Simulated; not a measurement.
The coordinates of a crystal:

```cif
data_structure
_symmetry_space_group_name_H-M 'P 1'
_symmetry_Int_Tables_number 1
_cell_length_a 4.0888
_cell_length_b 4.0888
_cell_length_c 18.9632
_cell_angle_alpha 90.000
_cell_angle_beta 90.000
_cell_angle_gamma 120.000
_cell_volume 274.55
loop_
_atom_site_label
_atom_site_type_symbol
_atom_site_fract_x
_atom_site_fract_y
_atom_site_fract_z
_atom_site_occupancy
In1 In 0.33333 0.66667 0.17549 1
In2 In 0.66667 0.33333 0.67549 1
In3 In 0.33333 0.66667 0.32451 1
In4 In 0.66667 0.33333 0.82451 1
Se1 Se 0.33333 0.66667 0.60840 1
Se2 Se 0.66667 0.33333 0.10840 1
Se3 Se 0.33333 0.66667 0.89160 1
Se4 Se 0.66667 0.33333 0.39160 1
```

### Before looking at a picture, describe the arrangement of atoms.

It has the composition InSe. The symmetry is that of P6_3/mmc (No. 194), on a primitive hexagonal lattice. With Z = 4, the cell contains 4 In, 4 Se. Each In atom has three Se and one In in a distorted tetrahedral arrangement (2.68 Å to Se, 2.83 Å to In) around it. Each Se atom is coordinated by three In in a trigonal pyramidal arrangement at 2.68 Å. The contacts within bonding distance build InSe layers parallel to (001).

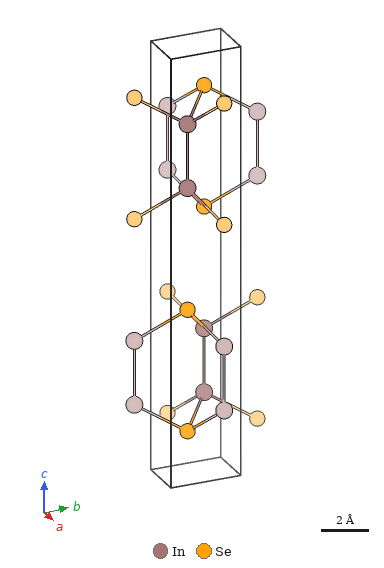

The crystal in a ball-and-stick representation, seen slightly off an axis. The conventional unit cell is outlined; an atom on or near a face, edge or corner is repeated at each equivalent position. Bonded neighbours in the next cells are drawn too, in fainter colours. Colours: indium brown, selenium orange.

The model was built from a structure based on an entry of the Crystallography Open Database. It was relaxed at fixed volume with the program, DFT PBE, scalar-relativistic, plane waves, PAW.

The PBE fixed-volume relaxation behind this (8 atoms in its input) took 2 min (wall time) on 2 threads of Arm Neoverse V2, with a peak memory of 0.91 GiB. Command: `dft run input.yaml --threads 2 --pin off --max-ram 5120MiB --backend cpu --events-out ev --progress --plain --runs-dir out`. The host was shared, and the program was a development build.
